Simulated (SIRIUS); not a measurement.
System: SnAs (space group Fm-3m).

Calculation (SIRIUS 7.12.0): all-electron LAPW DFT, no spin polarisation; energies at scaled volumes of the given cell, shape and fractions fixed, counted from the fit's minimum, third-order Birch-Murnaghan fit. All runs: no spin polarisation.

k mesh 8×8×8; occupations Fermi–Dirac; smearing width 0.05 eV; potentials all electron FP LAPW.

What does the calculation give for the energy against volume, with one curve for each functional? The cases: PBEsol; LDA.

The fitted equilibrium volumes, smallest first, are LDA 22.801, PBEsol 23.341 Å³/atom. The fitted bulk moduli, smallest first, are PBEsol 70.2, LDA 73.7 GPa.

PBEsol:
```csv
volume (Å³/atom),energy (meV/atom)
21.54,34.93
22.00,18.63
22.46,7.81
22.92,1.72
23.38,0.13
23.84,2.06
24.29,7.98
```

LDA:
```csv
volume (Å³/atom),energy (meV/atom)
21.54,17.57
22.00,6.81
22.46,1.22
22.92,0.12
23.38,3.32
23.84,9.87
24.29,20.23
```

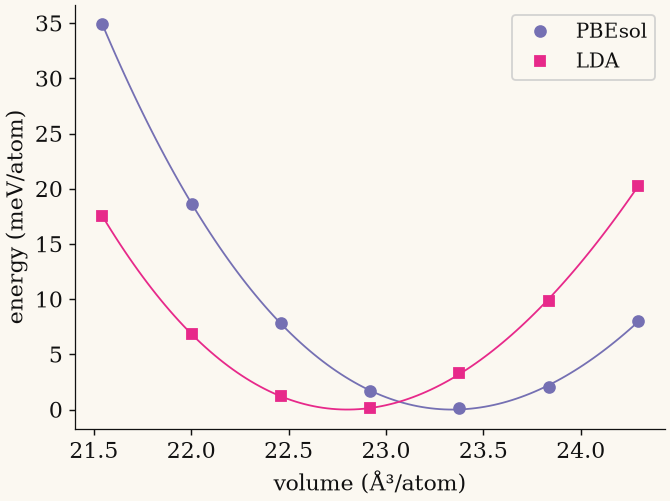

Wall time of the runs with 2 atoms in the input: LDA equation of state, 5.1 min; PBEsol equation of state, 5.2 min. They ran on one thread of Arm Neoverse V2. Each time covers all that its run computed. The hosts were shared, so the times are rough.
